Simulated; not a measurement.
```
Co O
1.0
     3.20444    0.00000    0.00000
    -1.60222    0.92504    5.13294
     1.60222   -2.77513    0.00000
Co O
2 2
Direct
  0.99949 0.99846 0.99949
  0.49949 0.49847 0.49949
  0.37550 0.12649 0.37550
  0.87553 0.62658 0.87553
```

Space group R3m; a cell that goes back to a database of computed crystals (as listed there, or changed since), not necessarily the ambient phase; computed pressure about −8 GPa in this cell; spin-polarised.

All numbers below come from an electronic-structure code, DFT PBEsol, scalar-relativistic, plane waves, PAW.

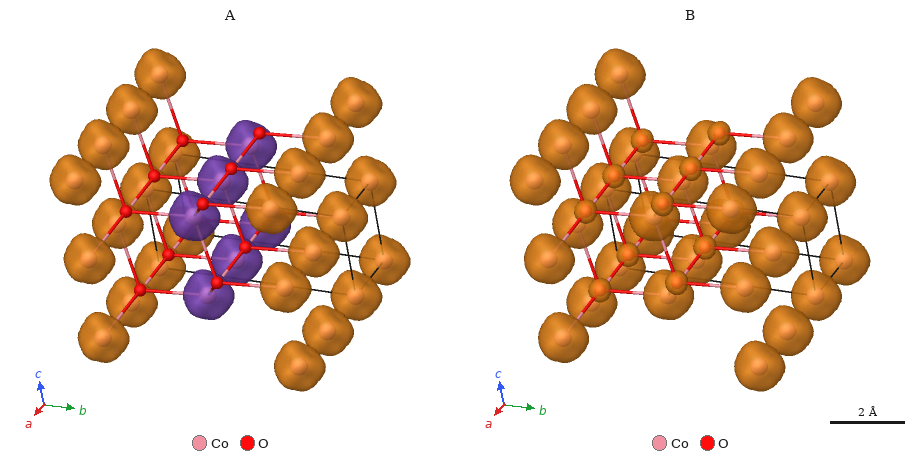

CoO. Spin density of two self-consistent states of the same cell, at +0.4 (orange) and −0.4 e/Å³ (purple).

In a PAW calculation such maps are meaningful between the atoms, not at the nuclei.

Q: Which magnetic state is the more stable, and how do they differ?

A: State A: antiferromagnetic in this solution, which needn't be the ground state, with some nearest magnetic neighbours parallel and some opposed; Co: +2.0 μB and −2.0 μB in one cell of 4 atoms, with smaller moments on other sites: O (±0.15 μB). State B: parallel main moments (a ferromagnetic arrangement) in this solution; Co: +2.2 μB (×2) in one cell of 4 atoms, with smaller moments on other sites: O (up to +0.32 μB). State A lies lower by 33 meV per atom.

Run times: of two timed runs behind this (PBEsol single point; inputs of 4 atoms), the shorter took 4.8 min of wall time and the longer 5 min, on one thread of Intel Xeon at 2.7 GHz. Launch command: `dft run input.yaml --threads 1 --pin off --max-ram 2560MiB --backend cpu --events-out ev --progress --plain --runs-dir out`. The hosts were shared with other jobs. The program was a development build.
